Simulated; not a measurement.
## ZnIn2O4: field-gradient calculation

System: ZnIn2O4 (Fd-3m, 14 atoms in the cell).
Method: DFT, PBE, plane-wave PAW, default files, scalar-relativistic, no spin polarisation.

The structure derives from a Materials Project entry.

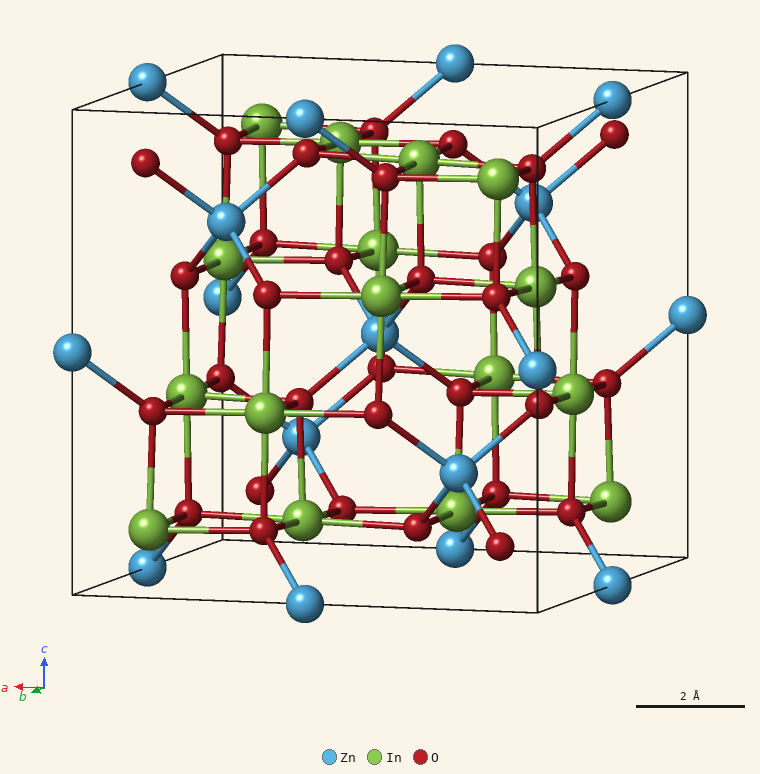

*The structure as given in the input (ball-and-stick view of the cell 4 times as large as that of the calculation, set on its symmetry axes, seen at an oblique angle).*

Near neighbours in the crystal (not all of them lie inside the picture): Zn has 4 O at 2.06 Å; In has 6 O at 2.21 Å; O has 3 In at 2.21 Å and 1 Zn at 2.06 Å.

## Results in brief

| quantity | value |
| --- | --- |
| outcome | converged |
| space group (tolerance 0.01 Å) | Fd-3m (227) |
| electrons treated | 124 |
| free energy | −33570.0129 eV |
| Fermi energy | 8.042 eV |
| gap on the k-point mesh | 1.18 eV |
| pressure | −0.55 GPa |
| field gradient V_zz (10²¹ V/m²) | Zn 0.0000, Zn 0.0000, In −1.22, In −1.22, In −1.22, In −1.22, O 3.73, O 3.73 (the first 8 of 14 sites) |
| largest force (length of the vector) | 0.019 eV/Å |
| hardware | 1 thread of Intel Xeon @ 2.50GHz (Skylake/Cascade Lake), 128 GiB of memory available, shared host |
| wall time | 19 s |
| peak memory | 0.67 GiB |

## Remarks

The program warns: the field gradients leave out spin–orbit coupling.

## The input
```yaml
crystal:
  lattice:
    - [0.0, 4.52758, 4.52758]
    - [4.52758, 0.0, 4.52758]
    - [4.52758, 4.52758, 0.0]
  atoms:
    - { symbol: Zn, position: [0.75, 0.75, 0.75] }
    - { symbol: Zn, position: [0.5, 0.5, 0.5] }
    - { symbol: In, position: [0.125, 0.125, 0.625] }
    - { symbol: In, position: [0.125, 0.625, 0.125] }
    - { symbol: In, position: [0.625, 0.125, 0.125] }
    - { symbol: In, position: [0.125, 0.125, 0.125] }
    - { symbol: O, position: [0.881105, 0.881105, 0.881105] }
    - { symbol: O, position: [0.356685, 0.881105, 0.881105] }
    - { symbol: O, position: [0.881105, 0.356685, 0.881105] }
    - { symbol: O, position: [0.881105, 0.881105, 0.356685] }
    - { symbol: O, position: [0.368895, 0.368895, 0.893315] }
    - { symbol: O, position: [0.368895, 0.893315, 0.368895] }
    - { symbol: O, position: [0.368895, 0.368895, 0.368895] }
    - { symbol: O, position: [0.893315, 0.368895, 0.368895] }
kpoints:
  mp_grid: { grid: [5, 5, 5] }
scf:
  occupations: { method: fermi_dirac, width: 0.02 }
hamiltonian:
  xc: pbe
  pseudopotentials: { kind: paw }
output:
  forces: true
  stress: true
  populations: true
  efg:
    quadrupole_moments_barn: { Zn: 0.122, In: 0.772, O: -0.02558 }
    contact_densities: true
```

Launched with:
```bash
dft run input.yaml --threads 1 --pin off --max-ram 2560MiB --backend cpu --events-out ev --progress --plain --runs-dir out
```

## Output
```
In: output.efg is read without spin–orbit coupling, which moves field gradients at and beside such atoms by some per cent and up to a factor of two; PAW files take it under magnetization.noncollinear and magnetization.spin_orbit
Engine: dft, x86_64-unknown-linux-gnu
Pseudopotentials: kind: paw
Pseudopotential: Zn, paw, valence charge 12, recommended cutoff 420 eV (normal), Zn.paw
Pseudopotential: In, paw, valence charge 13, recommended cutoff 420 eV (normal), In.paw
Pseudopotential: O, paw, valence charge 6, recommended cutoff 420 eV (normal), O.paw
Functional definition: PBE
  parameter kappa = 0.804
  parameter beta = 0.06672455060314922
  exchange = pbe_x(kappa = kappa, mu = beta*pi^2/3)
  correlation = pbe_c(beta = beta)
Crystal: 14 atoms, lattice volume = 185.622 Å³
Basis set: ecut = 420 eV, 3695 PW (Γ), exchange–correlation on 90×90×90 points (8 copies of the dense FFT grid, shifted against one another)
Bands: 76, of which v1, the nominal top of the filled ones, is band 62 counted from 1 (61 counted from 0)
Symmetry: 48 space group operations
Space group: Fd-3m (ITA 227), of the structure as read, at distance tolerance 5.7e-5 Å
k-points: 10 of 125
Non-local potential: Zn, projectors of the file, l = 0: 2, l = 1: 2, l = 2: 3, l = 3: 1
Non-local potential: In, projectors of the file, l = 0: 2, l = 1: 2, l = 2: 2, l = 3: 2
Non-local potential: O, projectors of the file, l = 0: 2, l = 1: 2, l = 2: 1
PAW form: soft (Blöchl's): semilocal exchange-correlation on the pseudo side does not see the compensation charge
PAW one-centre angular grid: Zn, 590 points (default); XC on 64 Gauss nodes
PAW one-centre angular grid: In, 590 points (default); XC on 64 Gauss nodes
PAW one-centre angular grid: O, 110 points (default); XC on 64 Gauss nodes
Initial density: superposition of atomic densities (neutral atoms: chi_scale 0, normalization atom), corrected by the library's trained network
Initial wavefunctions: pseudopotential atomic-orbital guess
Functional: x = pbe(κ = 0.804, μ = 0.2195149727645171), c = pbe(β = 0.06672455060314922)
SCF iter   1: F=—  HF=-33570.011474 eV  |F-HF|=—  |Δ(HF+E_count)|=         —  Δρ=1.36e-3  dr2=2.51e-3  ethr=1.77e-3  ⟨swp⟩=5.9  Hψ=3033  notcnv=0  defer=7
preconditioner: auto → Resta (q_TF=auto, 2.551 Å⁻¹)  ε∞=5.1  [insulator: Δε(μ)=1.165 eV  Ē_g=14.986 eV  σ=0.020 eV  W_gap=1.00  n_scr=58 (ndim 8)  ℏωp=30.3 eV  f_vac=0.045  D(μ)=0.00/eV (n_scr^D=0)  ε∞_Penn≈5.1]
SCF iter   2: F=—  HF=-33570.012236 eV  |F-HF|=—  |Δ(HF+E_count)|=   7.62e-4  Δρ=5.18e-4  dr2=1.92e-4  ethr=2.03e-6  ⟨swp⟩=2.1  Hψ=1512  notcnv=0  defer=65
SCF iter   3: F=—  HF=-33570.012640 eV  |F-HF|=—  |Δ(HF+E_count)|=   4.04e-4  Δρ=2.38e-4  dr2=5.88e-5  ethr=1.55e-7  ⟨swp⟩=2.1  Hψ=981  notcnv=0  defer=65
SCF iter   4: F=—  HF=-33570.012882 eV  |F-HF|=—  |Δ(HF+E_count)|=   2.42e-4  Δρ=7.18e-5  dr2=6.59e-6  ethr=4.74e-8  ⟨swp⟩=2.0  Hψ=1314  notcnv=0  defer=65
SCF iter   5: F=—  HF=-33570.012881 eV  |F-HF|=—  |Δ(HF+E_count)|=   7.88e-7  Δρ=3.18e-5  dr2=1.90e-6  ethr=5.31e-9  ⟨swp⟩=2.0  Hψ=1033  notcnv=0  defer=65
SCF iter   6: F=-33570.012883 eV  HF=-33570.012883 eV  |F-HF|=8.19e-8  |Δ(HF+E_count)|=   1.63e-6  Δρ=7.47e-6  dr2=7.85e-8  ethr=8.06e-11  ⟨swp⟩=8.3  Hψ=3753  notcnv=0
SCF 1 converged in 6 iterations: F = -33570.012883 eV  dr2 = 7.85e-8
  greatest PAW one-centre occupation: 0.990 electrons in one spin orbital (limit 2), on the In atom at site 4 (counted from 0), in its partial waves of l = 2
```

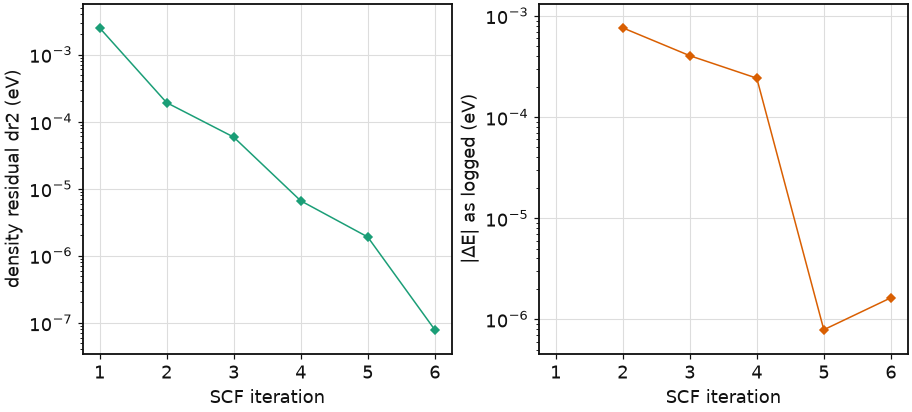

*Convergence of the self-consistent field: density residual dr2 and size of the energy change against the SCF iteration.*

The residual falls at every step.

```
SCF converged after 6 iterations
Free energy (F): -33570.012883 eV
Harris-Foulkes:  -33570.012883 eV  (|F-HF|=8.19e-8)
Internal energy: -33570.012883 eV  (E = F + TS)
E sigma→0 (E₀):  -33570.012883 eV
Fermi energy:    8.042164 eV
--- Per-component energies (eV) ---
  E_band       = -6.058315
  E_kinetic    = 2635.479745
  E_local      = -10338.223460  (includes V_loc(G=0)·N_el)
  E_nonlocal   = 3109.381493
  E_hartree    = 4087.118789
  E_xc         = -1714.979992
  E_vxc        = -1241.911183  (∫ρ·V_xc dr)
  E_paw        = -21573.151570  (= ΣΔE_a)
  E_vpaw       = -2345.055829  (= ΣTr[D̂ρ^β])
  E_aug_tail   = 0.018463  (compensation charges beyond the density's cutoff)
  E_ewald      = -9775.656351
  E_smearing   = -0.000000  (= −TS)
  E_closure    = -0.000000  (closes the sum)
  Σ components = -33570.012883   (vs F -33570.012883, Δ=0.00e0)
--- Forces (eV/Å), atoms counted from 1 ---
  atom   1  Zn     0.00000000     0.00000000     0.00000000
  atom   2  Zn     0.00000000     0.00000000     0.00000000
  atom   3  In     0.00000000    -0.00000000    -0.00000000
  atom   4  In     0.00000000    -0.00000000     0.00000000
  atom   5  In     0.00000000    -0.00000000     0.00000000
  atom   6  In     0.00000000    -0.00000000     0.00000000
  atom   7  O      0.01099663     0.01099663     0.01099663
  atom   8  O      0.01099663    -0.01099663    -0.01099663
  atom   9  O     -0.01099663     0.01099663    -0.01099663
  atom  10  O     -0.01099663    -0.01099663     0.01099663
  atom  11  O      0.01099663     0.01099663    -0.01099663
  atom  12  O      0.01099663    -0.01099663     0.01099663
  atom  13  O     -0.01099663    -0.01099663    -0.01099663
  atom  14  O     -0.01099663     0.01099663     0.01099663
  max |Σ_I F_I| component: 2.08e-17 eV/Å
--- Stress (GPa, compression-positive) ---
       -0.548789       0.000000      -0.000000
        0.000000      -0.548789      -0.000000
       -0.000000      -0.000000      -0.548789
  P = ⅓ Tr σ = -0.5488 GPa (-5.488 kbar)
--- PAW observables at the nuclei: V_zz in 10²¹ V/m², potentials from the cell's mean, atoms counted from 1 ---
  atom   1  Zn V_zz =    +0.000000   η = 0.0000   by run symmetry: forbidden   C_q = +0.0000 MHz
            electrostatic potential = -3945.946588 V   contact ρ = 166586.634066 e/Å³
  atom   2  Zn V_zz =    +0.000000   η = 0.0000   by run symmetry: forbidden   C_q = +0.0000 MHz
            electrostatic potential = -3945.946588 V   contact ρ = 166586.634066 e/Å³
  atom   3  In V_zz =    -1.222974   η = 0.0000   by run symmetry: allowed   C_q = -22.8291 MHz
            electrostatic potential = -7939.554295 V   contact ρ = 1132931.306500 e/Å³
  atom   4  In V_zz =    -1.222974   η = 0.0000   by run symmetry: allowed   C_q = -22.8291 MHz
            electrostatic potential = -7939.554295 V   contact ρ = 1132931.306500 e/Å³
  atom   5  In V_zz =    -1.222974   η = 0.0000   by run symmetry: allowed   C_q = -22.8291 MHz
            electrostatic potential = -7939.554295 V   contact ρ = 1132931.306500 e/Å³
  atom   6  In V_zz =    -1.222974   η = 0.0000   by run symmetry: allowed   C_q = -22.8291 MHz
            electrostatic potential = -7939.554295 V   contact ρ = 1132931.306500 e/Å³
  atom   7  O  V_zz =    +3.726582   η = 0.0000   by run symmetry: allowed   C_q = -2.3050 MHz
            electrostatic potential = -625.448854 V   contact ρ = 2158.244000 e/Å³
  atom   8  O  V_zz =    +3.726582   η = 0.0000   by run symmetry: allowed   C_q = -2.3050 MHz
            electrostatic potential = -625.448854 V   contact ρ = 2158.244000 e/Å³
  atom   9  O  V_zz =    +3.726582   η = 0.0000   by run symmetry: allowed   C_q = -2.3050 MHz
            electrostatic potential = -625.448854 V   contact ρ = 2158.244000 e/Å³
  atom  10  O  V_zz =    +3.726582   η = 0.0000   by run symmetry: allowed   C_q = -2.3050 MHz
            electrostatic potential = -625.448854 V   contact ρ = 2158.244000 e/Å³
  atom  11  O  V_zz =    +3.726582   η = 0.0000   by run symmetry: allowed   C_q = -2.3050 MHz
            electrostatic potential = -625.448854 V   contact ρ = 2158.244000 e/Å³
  atom  12  O  V_zz =    +3.726582   η = 0.0000   by run symmetry: allowed   C_q = -2.3050 MHz
            electrostatic potential = -625.448854 V   contact ρ = 2158.244000 e/Å³
  atom  13  O  V_zz =    +3.726582   η = 0.0000   by run symmetry: allowed   C_q = -2.3050 MHz
            electrostatic potential = -625.448854 V   contact ρ = 2158.244000 e/Å³
  atom  14  O  V_zz =    +3.726582   η = 0.0000   by run symmetry: allowed   C_q = -2.3050 MHz
            electrostatic potential = -625.448854 V   contact ρ = 2158.244000 e/Å³
--- Band table (eV; the first three rows and the last of 10) ---
  k-point 0: bands = ["-9.9383", "-9.3451", "-9.3451", "-9.3451", "-9.0053", "-8.8554", "-8.8554", "-8.8554", "-5.1715", "-5.0292", "-5.0292", "-4.8106", "-4.8106", "-4.8106", "-4.7259", "-4.7259", "-4.7259", "-4.6054", "-4.6054", "-4.5714", "-4.5714", "-4.5714", "-4.3758", "-4.3758", "-4.3758", "-3.7874", "-3.7874", "-3.7874", "2.1664", "2.4821", "2.7343", "2.7343", "2.7343", "2.8139", "2.8139", "3.0391", "3.0391", "3.0391", "3.1556", "3.1556", "3.1556", "3.3560", "3.3560", "4.3850", "4.3850", "5.4396", "5.4396", "5.4396", "5.8110", "5.8110", "5.8110", "6.9719", "6.9719", "6.9719", "7.1016", "7.1016", "7.1016", "7.3105", "7.3105", "7.3105", "7.4098", "7.4098", "8.5890", "12.0040", "12.8157", "12.8157", "12.8157", "13.8428", "13.8428", "13.8428", "15.1443", "16.7052", "16.7052", "16.7052", "17.1837", "18.1051"]
  k-point 1: bands = ["-9.8641", "-9.3546", "-9.3115", "-9.3115", "-9.0577", "-8.9002", "-8.9002", "-8.8889", "-5.1293", "-4.9933", "-4.9933", "-4.8028", "-4.7891", "-4.7891", "-4.7268", "-4.6866", "-4.6866", "-4.6115", "-4.5870", "-4.5870", "-4.5723", "-4.5723", "-4.4134", "-4.4134", "-4.3758", "-3.8761", "-3.8761", "-3.8044", "2.2049", "2.3837", "2.6422", "2.6422", "2.7694", "2.9515", "2.9515", "3.1679", "3.1679", "3.1745", "3.1745", "3.3433", "3.3433", "3.3447", "3.3628", "4.4272", "4.4272", "5.2492", "5.4249", "5.4249", "5.7639", "5.7639", "5.8766", "6.1911", "6.7198", "6.8869", "6.8869", "6.9835", "6.9835", "7.1449", "7.1449", "7.2286", "7.3897", "7.3897", "9.4464", "12.2904", "13.0771", "13.0835", "13.0835", "13.6968", "14.2413", "14.2413", "15.2716", "16.6481", "16.6481", "16.7470", "17.2942", "18.0527"]
  k-point 2: bands = ["-9.6888", "-9.3618", "-9.2498", "-9.2337", "-9.2337", "-8.9958", "-8.9958", "-8.8984", "-5.0429", "-4.9430", "-4.9430", "-4.7809", "-4.7283", "-4.7131", "-4.7131", "-4.7062", "-4.6533", "-4.6533", "-4.5851", "-4.5851", "-4.5460", "-4.5460", "-4.4236", "-4.4236", "-4.3758", "-4.0728", "-4.0728", "-3.8299", "2.2400", "2.3061", "2.6125", "2.6125", "2.9713", "2.9744", "2.9744", "3.2008", "3.2008", "3.2972", "3.2972", "3.5633", "3.6152", "3.6152", "4.0352", "4.3047", "4.3047", "5.0512", "5.1417", "5.4261", "5.4261", "5.8721", "5.8721", "6.0006", "6.0030", "6.5422", "6.5422", "6.6546", "6.6546", "7.0471", "7.0471", "7.0756", "7.4139", "7.4139", "10.7544", "11.9498", "13.5700", "13.5700", "13.6942", "13.8694", "14.9519", "14.9519", "15.4118", "16.7253", "16.7253", "16.9428", "17.2658", "17.5109"]
  k-point 9: bands = ["-9.5459", "-9.3562", "-9.2716", "-9.2484", "-9.1614", "-9.0655", "-9.0523", "-8.9952", "-4.9589", "-4.8794", "-4.8524", "-4.8421", "-4.7950", "-4.7571", "-4.6818", "-4.6606", "-4.6211", "-4.6193", "-4.5968", "-4.5816", "-4.5644", "-4.5093", "-4.5070", "-4.4394", "-4.2595", "-4.2355", "-4.0379", "-3.9739", "2.2317", "2.2424", "2.6705", "2.7556", "2.8942", "3.0449", "3.1310", "3.1653", "3.2024", "3.2420", "3.3801", "3.6348", "3.9230", "4.0156", "4.1571", "4.5529", "4.6296", "4.7424", "4.9069", "5.1561", "5.1621", "5.3510", "5.9597", "5.9878", "6.2209", "6.3290", "6.3848", "6.5006", "6.6738", "6.7798", "6.8023", "6.8817", "7.2270", "7.3243", "11.6863", "12.5631", "12.9616", "13.1336", "14.1627", "14.3673", "15.5554", "15.6854", "16.1287", "16.1560", "16.8147", "16.8402", "17.4315", "17.7265"]
--- Löwdin populations: 14 sites ---
  site symbol       q [e]
     0     Zn     10.5254
     1     Zn     10.5254
     2     In     11.9019
     3     In     11.9019
     4     In     11.9019
     5     In     11.9019
     6      O      6.8466
     7      O      6.8466
     8      O      6.8466
     9      O      6.8466
    10      O      6.8466
    11      O      6.8466
    12      O      6.8466
    13      O      6.8466
  spilling = 0.004586 (of n_electrons = 124.000000)
```

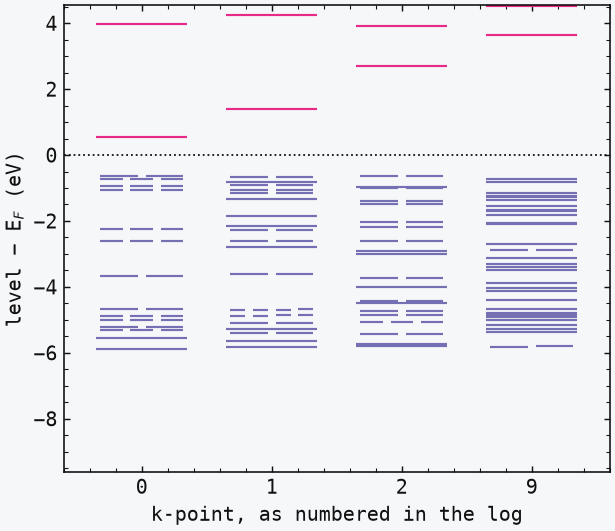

*Kohn–Sham levels near the Fermi level (dotted) at the few k-points that the log prints; levels within 0.02 eV of each other stand side by side.*

Among these points the highest filled and lowest empty levels are 1.18 eV apart, which is the gap on the mesh.
